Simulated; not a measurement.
Run report: Ba8Ti8O23F, field-gradient calculation (part 3 of 3)

Continued. System: Ba8Ti8O23F (defect cell, 40 atoms in the cell). Method: DFT, PBE, plane waves, PAW, spin-polarised; cutoff 420 eV, 3×3×3 k-mesh, Fermi–Dirac smearing of 0.01 eV, collinear spins. The structure derives from an entry of the Crystallography Open Database.

Output, continued:
```
  k-point 1 ↑: bands = ["-46.2967", "-46.2954", "-45.9683", "-45.9683", "-45.9675", "-45.9675", "-45.9287", "-45.9279", "-22.7671", "-22.6649", "-22.5067", "-22.5049", "-22.5038", "-22.5021", "-22.2536", "-22.2533", "-22.2363", "-22.2343", "-22.2337", "-22.2318", "-22.2243", "-22.2213", "-22.2145", "-22.2144", "-22.2118", "-22.2022", "-22.2021", "-22.1741", "-22.1716", "-22.1641", "-22.1633", "-22.1619", "-14.6199", "-14.4227", "-14.3678", "-14.3313", "-14.1860", "-14.1376", "-14.0960", "-14.0609",
      "-14.0429", "-6.6323", "-6.6170", "-6.5240", "-6.4709", "-6.3213", "-6.2487", "-6.0352", "-5.8945", "-5.8622", "-5.8443", "-5.7983", "-5.7965", "-5.7724", "-5.7417", "-5.7226", "-5.6973", "-5.6608", "-5.6472", "-5.5907", "-5.5717", "-5.5682", "-5.5375", "-5.5284", "-0.2345", "-0.1618", "-0.1337", "0.0583", "0.1904", "0.2872", "0.3127", "0.3462", "0.3498", "0.4119", "0.4226", "0.4444", "0.4716", "0.4927", "0.6172", "0.6244",
      "0.6373", "0.6636", "0.6874", "0.7037", "0.7502", "0.7571", "0.7597", "0.7891", "3.1515", "4.4214", "4.4584", "6.1027", "6.1761", "6.2001", "6.3755", "6.4323", "6.5068", "6.6498", "6.6770", "6.7376", "6.7786", "6.8272", "6.9389", "6.9593", "7.0047", "7.1824", "7.4335", "7.4387", "7.4742", "7.6178", "7.6194", "7.6471", "7.6633", "7.6775", "7.6910", "7.7277", "7.8223", "7.8433", "7.8556", "7.9497",
      "7.9907", "7.9990", "8.0046", "8.0077", "8.1715", "8.1795", "8.3317", "8.4648", "8.5544", "8.6174", "8.6496", "8.6707", "8.6901", "8.8641", "8.8923", "8.9297", "8.9429", "9.1238", "9.1284", "9.2215", "9.2387", "9.2650", "9.3577", "9.3727", "9.3977", "9.4057", "9.4887", "9.6104", "9.6452", "9.6468", "9.6657", "9.6667", "9.8674", "9.9892", "10.0409", "10.0617", "10.1046", "10.1187", "10.1692", "10.3950",
      "12.1486", "12.4300", "12.6108", "12.7557", "12.8467", "12.9134", "13.4865", "13.5473", "13.5989", "13.6017", "13.6357", "13.7157", "13.8521", "14.0173", "14.0591", "14.0792", "14.0841", "14.1425", "14.1704", "14.2517", "14.2756", "14.4151", "14.4911", "14.4934", "14.5241", "14.6422", "14.7370", "14.8529", "15.1068", "15.1856", "15.2141", "15.8385", "15.8918", "15.9720", "16.0419", "16.5645", "16.7433", "16.7971", "17.0487", "17.0966",
      "17.3992"]
  k-point 2 ↑: bands = ["-46.2967", "-46.2954", "-45.9683", "-45.9683", "-45.9675", "-45.9675", "-45.9287", "-45.9279", "-22.7670", "-22.6649", "-22.5049", "-22.5049", "-22.5021", "-22.5021", "-22.2535", "-22.2534", "-22.2366", "-22.2360", "-22.2339", "-22.2336", "-22.2148", "-22.2144", "-22.2142", "-22.2119", "-22.2116", "-22.2022", "-22.2021", "-22.1741", "-22.1740", "-22.1717", "-22.1716", "-22.1633", "-14.6000", "-14.4091", "-14.3922", "-14.3544", "-14.1635", "-14.1192", "-14.1181", "-14.0804",
      "-14.0307", "-6.5296", "-6.5101", "-6.4728", "-6.4287", "-6.2943", "-6.2164", "-6.1862", "-5.9348", "-5.8835", "-5.8818", "-5.8438", "-5.8161", "-5.7893", "-5.7078", "-5.6988", "-5.6979", "-5.6777", "-5.6383", "-5.6168", "-5.6039", "-5.5831", "-5.5768", "-5.5467", "-0.2030", "-0.0033", "0.0081", "0.0860", "0.1704", "0.1958", "0.2937", "0.2955", "0.3445", "0.4034", "0.4307", "0.4641", "0.4886", "0.4952", "0.5279", "0.5791",
      "0.6245", "0.6271", "0.6287", "0.6510", "0.7084", "0.7636", "0.7779", "0.7822", "3.1520", "4.4112", "4.4500", "6.2872", "6.3037", "6.3939", "6.4973", "6.6858", "6.7317", "6.7634", "6.8200", "6.9502", "6.9534", "7.0028", "7.0142", "7.0342", "7.1803", "7.1943", "7.3172", "7.3953", "7.4584", "7.5379", "7.5422", "7.5777", "7.6515", "7.6631", "7.7088", "7.7797", "7.7803", "7.7925", "7.8055", "7.8207",
      "7.9512", "7.9529", "7.9818", "8.0208", "8.0417", "8.1341", "8.2258", "8.2907", "8.2933", "8.3739", "8.4076", "8.4866", "8.6695", "8.6915", "8.7565", "8.9113", "9.0715", "9.1055", "9.2698", "9.3068", "9.3148", "9.3201", "9.3236", "9.3273", "9.4041", "9.4718", "9.4890", "9.5112", "9.5747", "9.5892", "9.6547", "9.7116", "9.8193", "9.8228", "9.8271", "9.8343", "9.9453", "10.0403", "10.1359", "10.2015",
      "12.5785", "12.6382", "12.8838", "12.9343", "13.0133", "13.1682", "13.4462", "13.5275", "13.5885", "13.6035", "13.6318", "13.6929", "13.7215", "13.7410", "13.7785", "13.8698", "14.0185", "14.1723", "14.1728", "14.2093", "14.2608", "14.2653", "14.3158", "14.4571", "14.4601", "14.8796", "14.9040", "15.1524", "15.4584", "15.5014", "15.9342", "15.9803", "16.2420", "16.3544", "16.3869", "16.4174", "16.6594", "17.0361", "17.1178", "17.1192",
      "17.2945"]
  k-point 5 ↓: bands = ["-46.2986", "-46.2978", "-45.9873", "-45.9873", "-45.9869", "-45.9869", "-45.9639", "-45.9635", "-22.7520", "-22.6829", "-22.5068", "-22.5068", "-22.5054", "-22.5054", "-22.2645", "-22.2643", "-22.2465", "-22.2445", "-22.2440", "-22.2432", "-22.2428", "-22.2397", "-22.2392", "-22.2389", "-22.2388", "-22.2382", "-22.2379", "-22.2211", "-22.2032", "-22.2031", "-22.2020", "-22.2020", "-14.5952", "-14.4040", "-14.3879", "-14.3509", "-14.1692", "-14.1236", "-14.1232", "-14.0843",
      "-14.0296", "-6.5023", "-6.4346", "-6.4318", "-6.3451", "-6.2659", "-6.2458", "-6.1692", "-6.0134", "-5.8875", "-5.8574", "-5.8271", "-5.8246", "-5.7844", "-5.7589", "-5.7173", "-5.6916", "-5.6898", "-5.6522", "-5.6237", "-5.6223", "-5.6158", "-5.5954", "-5.5875", "-0.1214", "-0.0235", "0.0386", "0.1577", "0.1990", "0.2300", "0.2304", "0.2527", "0.2927", "0.3078", "0.3563", "0.3608", "0.3896", "0.4743", "0.4868", "0.4948",
      "0.5023", "0.6873", "0.7335", "0.7394", "0.7759", "0.8452", "0.8544", "0.8634", "3.2636", "4.4121", "4.4504", "6.4750", "6.4868", "6.5368", "6.5865", "6.6941", "6.6967", "6.7815", "6.9172", "6.9920", "7.0149", "7.0623", "7.0658", "7.1064", "7.1686", "7.2314", "7.2504", "7.3538", "7.4204", "7.4229", "7.4952", "7.6003", "7.6641", "7.7446", "7.7468", "7.7717", "7.7771", "7.7861", "7.8095", "7.8461",
      "7.8925", "7.9395", "7.9784", "8.0203", "8.0294", "8.0701", "8.0981", "8.1846", "8.2640", "8.2851", "8.3052", "8.3069", "8.4811", "8.5023", "8.6120", "8.7175", "8.8525", "8.8667", "9.3230", "9.3423", "9.3476", "9.4567", "9.4710", "9.4972", "9.5193", "9.5274", "9.5364", "9.5853", "9.6158", "9.6477", "9.6723", "9.6732", "9.7015", "9.7510", "9.7726", "9.7902", "9.9175", "9.9944", "10.0061", "10.0854",
      "12.8317", "12.8514", "13.0428", "13.1212", "13.1636", "13.1749", "13.3665", "13.3673", "13.5912", "13.6332", "13.6512", "13.7271", "13.7498", "13.7854", "13.7932", "13.8113", "13.8304", "13.8350", "13.9948", "13.9956", "14.0696", "14.1815", "14.1830", "14.1874", "14.8435", "15.4313", "15.4628", "15.5595", "15.5625", "15.7719", "15.8663", "15.9389", "16.3047", "16.5024", "16.5343", "16.6388", "16.6509", "16.8869", "17.1635", "17.2441",
      "17.2703"]
--- Löwdin populations: 40 sites ---
  site symbol       q [e]    m [muB]
     0     Ba      8.2251    -0.0000
     1     Ba      8.2251    -0.0000
     2     Ba      8.2251    -0.0000
     3     Ba      8.2251    -0.0000
     4     Ba      8.2261    -0.0000
     5     Ba      8.2261    -0.0000
     6     Ba      8.2261    -0.0000
     7     Ba      8.2261    -0.0000
     8     Ti     10.8231    -0.0025
     9     Ti     10.8081    -0.0225
    10     Ti     10.8081    -0.0225
    11     Ti     10.8026    -0.0415
    12     Ti     10.8231    -0.0025
    13     Ti     10.8081    -0.0225
    14     Ti     10.8081    -0.0225
    15     Ti     10.8026    -0.0415
    16      F      7.5265     0.0000
    17      O      6.8888     0.0018
    18      O      6.8888     0.0018
    19      O      6.8909     0.0033
    20      O      6.8373     0.0002
    21      O      6.8827     0.0019
    22      O      6.8827     0.0019
    23      O      6.8833     0.0035
    24      O      6.8850     0.0006
    25      O      6.8862     0.0023
    26      O      6.8850     0.0006
    27      O      6.8862     0.0023
    28      O      6.8850     0.0006
    29      O      6.8862     0.0023
    30      O      6.8850     0.0006
    31      O      6.8862     0.0023
    32      O      6.8850     0.0006
    33      O      6.8850     0.0006
    34      O      6.8862     0.0023
    35      O      6.8862     0.0023
    36      O      6.8850     0.0006
    37      O      6.8850     0.0006
    38      O      6.8862     0.0023
    39      O      6.8862     0.0023
  spilling = 0.008912 (of n_electrons = 321.000000)
```

File populations.tsv:
```
# site	symbol	l	j	q_up	q_dn
# orbitals = lowdin
# n_electrons = 321.000000
# spilling = 0.008912
0	Ba	0_5S	-	0.961917	0.961930
0	Ba	0_6S	-	0.176935	0.176942
0	Ba	1_5P	-	2.973686	2.973689
1	Ba	0_5S	-	0.961917	0.961930
1	Ba	0_6S	-	0.176935	0.176942
1	Ba	1_5P	-	2.973686	2.973689
2	Ba	0_5S	-	0.961917	0.961930
2	Ba	0_6S	-	0.176935	0.176942
2	Ba	1_5P	-	2.973686	2.973689
3	Ba	0_5S	-	0.961917	0.961930
3	Ba	0_6S	-	0.176935	0.176942
3	Ba	1_5P	-	2.973686	2.973689
4	Ba	0_5S	-	0.961937	0.961950
4	Ba	0_6S	-	0.176812	0.176820
4	Ba	1_5P	-	2.974294	2.974295
5	Ba	0_5S	-	0.961937	0.961950
5	Ba	0_6S	-	0.176812	0.176820
5	Ba	1_5P	-	2.974294	2.974295
6	Ba	0_5S	-	0.961937	0.961950
6	Ba	0_6S	-	0.176812	0.176820
6	Ba	1_5P	-	2.974294	2.974295
7	Ba	0_5S	-	0.961937	0.961950
7	Ba	0_6S	-	0.176812	0.176820
7	Ba	1_5P	-	2.974294	2.974295
8	Ti	0_3S	-	0.956823	0.956819
8	Ti	0_4S	-	0.242551	0.242574
8	Ti	1_3P	-	2.994125	2.994121
8	Ti	2_3D	-	1.216803	1.219297
9	Ti	0_3S	-	0.955267	0.955254
9	Ti	0_4S	-	0.249281	0.249481
9	Ti	1_3P	-	2.994029	2.994025
9	Ti	2_3D	-	1.194237	1.216509
10	Ti	0_3S	-	0.955267	0.955254
10	Ti	0_4S	-	0.249281	0.249481
10	Ti	1_3P	-	2.994029	2.994025
10	Ti	2_3D	-	1.194237	1.216509
11	Ti	0_3S	-	0.955270	0.955249
11	Ti	0_4S	-	0.249567	0.249935
11	Ti	1_3P	-	2.994043	2.994039
11	Ti	2_3D	-	1.181670	1.222811
12	Ti	0_3S	-	0.956823	0.956819
12	Ti	0_4S	-	0.242551	0.242574
12	Ti	1_3P	-	2.994125	2.994121
12	Ti	2_3D	-	1.216803	1.219297
13	Ti	0_3S	-	0.955267	0.955254
13	Ti	0_4S	-	0.249281	0.249481
13	Ti	1_3P	-	2.994029	2.994025
13	Ti	2_3D	-	1.194237	1.216509
14	Ti	0_3S	-	0.955267	0.955254
14	Ti	0_4S	-	0.249281	0.249481
14	Ti	1_3P	-	2.994029	2.994025
14	Ti	2_3D	-	1.194237	1.216509
15	Ti	0_3S	-	0.955270	0.955249
15	Ti	0_4S	-	0.249567	0.249935
15	Ti	1_3P	-	2.994043	2.994039
15	Ti	2_3D	-	1.181670	1.222811
16	F	0_2S	-	0.939481	0.939481
16	F	1_2P	-	2.823772	2.823749
17	O	0_2S	-	0.899864	0.899816
17	O	1_2P	-	2.545432	2.543660
18	O	0_2S	-	0.899864	0.899816
18	O	1_2P	-	2.545432	2.543660
19	O	0_2S	-	0.899635	0.899546
19	O	1_2P	-	2.547440	2.544236
20	O	0_2S	-	0.895528	0.895523
20	O	1_2P	-	2.523233	2.523052
21	O	0_2S	-	0.899675	0.899626
21	O	1_2P	-	2.542597	2.540775
22	O	0_2S	-	0.899675	0.899626
22	O	1_2P	-	2.542597	2.540775
23	O	0_2S	-	0.899561	0.899469
23	O	1_2P	-	2.543847	2.540434
24	O	0_2S	-	0.899671	0.899657
24	O	1_2P	-	2.543153	2.542548
25	O	0_2S	-	0.899646	0.899588
25	O	1_2P	-	2.544601	2.542368
26	O	0_2S	-	0.899671	0.899657
26	O	1_2P	-	2.543153	2.542548
27	O	0_2S	-	0.899646	0.899588
27	O	1_2P	-	2.544601	2.542368
28	O	0_2S	-	0.899671	0.899657
28	O	1_2P	-	2.543153	2.542548
29	O	0_2S	-	0.899646	0.899588
29	O	1_2P	-	2.544601	2.542368
30	O	0_2S	-	0.899671	0.899657
30	O	1_2P	-	2.543153	2.542548
31	O	0_2S	-	0.899646	0.899588
31	O	1_2P	-	2.544601	2.542368
32	O	0_2S	-	0.899671	0.899657
32	O	1_2P	-	2.543153	2.542548
33	O	0_2S	-	0.899671	0.899657
33	O	1_2P	-	2.543153	2.542548
34	O	0_2S	-	0.899646	0.899588
34	O	1_2P	-	2.544601	2.542368
35	O	0_2S	-	0.899646	0.899588
35	O	1_2P	-	2.544601	2.542368
36	O	0_2S	-	0.899671	0.899657
36	O	1_2P	-	2.543153	2.542548
37	O	0_2S	-	0.899671	0.899657
37	O	1_2P	-	2.543153	2.542548
38	O	0_2S	-	0.899646	0.899588
38	O	1_2P	-	2.544601	2.542368
39	O	0_2S	-	0.899646	0.899588
39	O	1_2P	-	2.544601	2.542368
```

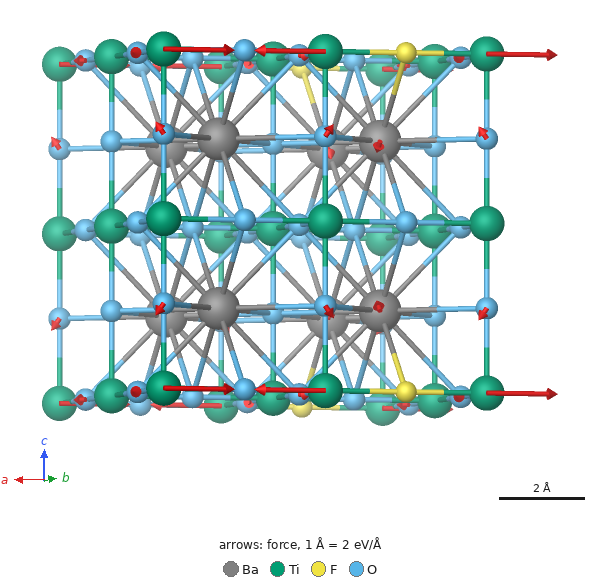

Forces on the atoms as red arrows (ball-and-stick view of the cell of the calculation, seen at an oblique angle); the smallest are left out. The largest act on Ti9, Ti13 (3.53 eV/Å). Atoms are counted from 1 in the order of the input and aren't labelled in the picture. The geometry is not a stationary point of this energy.

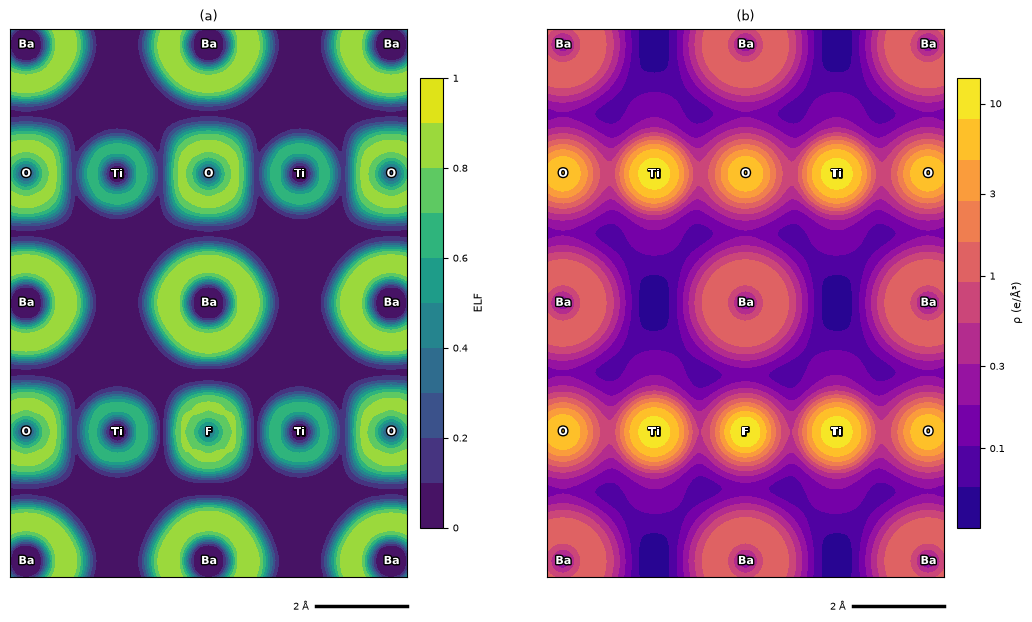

(a) electron localisation function; (b) valence charge density (pseudo) on the (011̄) plane of the calculation cell. Atoms in the plane: Ba, Ti, F and O. Ti–F (2.00 Å): the density is about 0.51 e/Å³ at the midpoint; the ELF peaks at about 0.80 in the valence shell of F, 0.6 Å from its nucleus, and drops to about 0.10 between the two atoms. Ti–O (2.00 Å): ρ is about 0.62 e/Å³ halfway; the ELF is about 0.20 at the midpoint. Ba–F (2.83 Å): the density is about 0.18 e/Å³ at the midpoint, with its minimum of 0.14 e/Å³ about 1.6 Å from Ba; the ELF is about 0.15 at the midpoint, which marks a contact without a shared pair. Ba–O (2.83 Å): the density is about 0.19 e/Å³ at the midpoint; the ELF is about 0.10 at the midpoint, as expected for ionic bonding with no shared pair. Away from the nuclei the density in this plane falls to 0.03 e/Å³ at its lowest. The strong features right at Ba and Ti lie inside the PAW spheres (semicore, d or f shells) and say nothing about bonding. The plotted fields are those of the smooth pseudo-waves, so they aren't physical inside the PAW spheres.

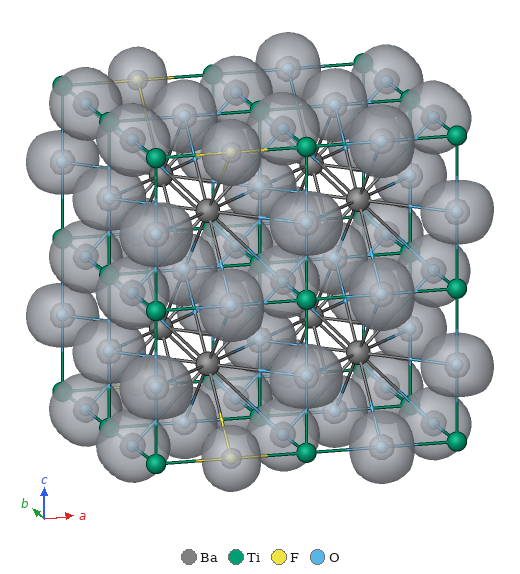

Isosurface of the electron localisation function at 0.65 (grey), seen at an oblique angle. Only the valence region is drawn (cores and ρ < 0.01 e/Å³ removed). Sticks mark near contacts. The outline is the calculation cell. Values along some short contacts: Ti–F (2.00 Å): the ELF peaks at about 0.80 in the valence shell of F, 0.6 Å from its nucleus, and drops to about 0.10 between the two atoms. Ti–O (2.00 Å): the ELF is about 0.20 at the midpoint.

Run time: a run of the calculation behind this (40 atoms in its input) took 2.1 min of wall time on 4 threads of Arm Neoverse V1, with a peak memory of 2.9 GiB. Launch command: `dft run input.yaml --threads 4 --pin off --max-ram 8192MiB --backend cpu --events-out ev --progress --plain --runs-dir out`. The host was shared with other jobs. The program was a development build.
